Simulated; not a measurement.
Here is a crystal structure:

```yaml
crystal:
  lattice:
    - [4.54038, 0.00000, 0.00000]
    - [0.00000, 4.54038, 0.00000]
    - [0.00000, 0.00000, 4.54038]
  atoms:
    - { symbol: Zr, position: [0.00000, 0.00000, 0.00000] }
    - { symbol: O, position: [0.50000, 0.00000, 0.00000] }
    - { symbol: Zr, position: [0.00000, 0.50000, 0.50000] }
    - { symbol: O, position: [0.50000, 0.50000, 0.50000] }
    - { symbol: Zr, position: [0.50000, 0.00000, 0.50000] }
    - { symbol: O, position: [0.00000, 0.00000, 0.50000] }
    - { symbol: Zr, position: [0.50000, 0.50000, 0.00000] }
    - { symbol: O, position: [0.00000, 0.50000, 0.00000] }
```

**Before looking at a picture, describe the arrangement of atoms.**

The formula is ZrO. It is face-centred cubic, space group Fm-3m (No. 225). The arrangement is known as rock salt (NaCl type). One cell contains 4 Zr, 4 O, 8 atoms in all.

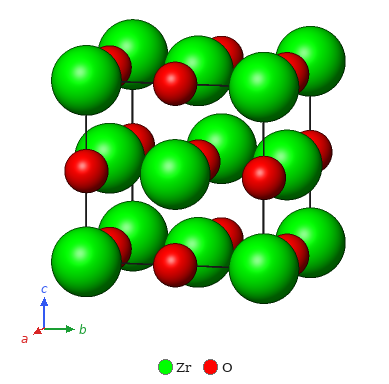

The structure above is drawn in spheres-only style and viewed slightly off an axis. Lines trace the edges of the conventional unit cell. Colours: zirconium green, oxygen red.

Its origin is a structure as deposited in the Crystallography Open Database. Cell shown after relaxation with DFT PBEsol, scalar-relativistic, plane waves, PAW.

Time and hardware: the PBEsol cell relaxation behind this (2 atoms in its input) took 6.8 s of wall time on 2 threads (processor not recorded). The program was a development build.
